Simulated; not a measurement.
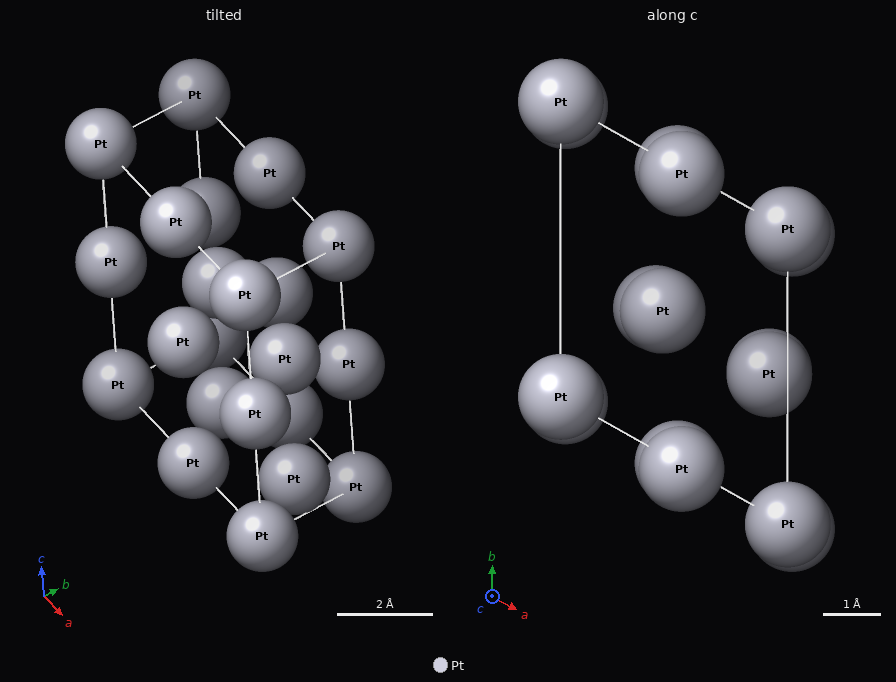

Drawn in the spheres-only manner and seen slightly off an axis and along the c axis. Lines trace the edges of the unit cell.

Caption:

- The element is platinum.
- The space group is P1: only translations remain.
- The cell holds eight atoms.

Its origin is a structure listed in the Materials Project. The cell was then strained or its atoms displaced on purpose. It was set up as input for a calculation with the program.

The PBEsol single point behind this was stopped at its time limit after 6.4 min of wall time on 2 threads of AMD EPYC 9R45 (Zen 5). Shared host; development build.
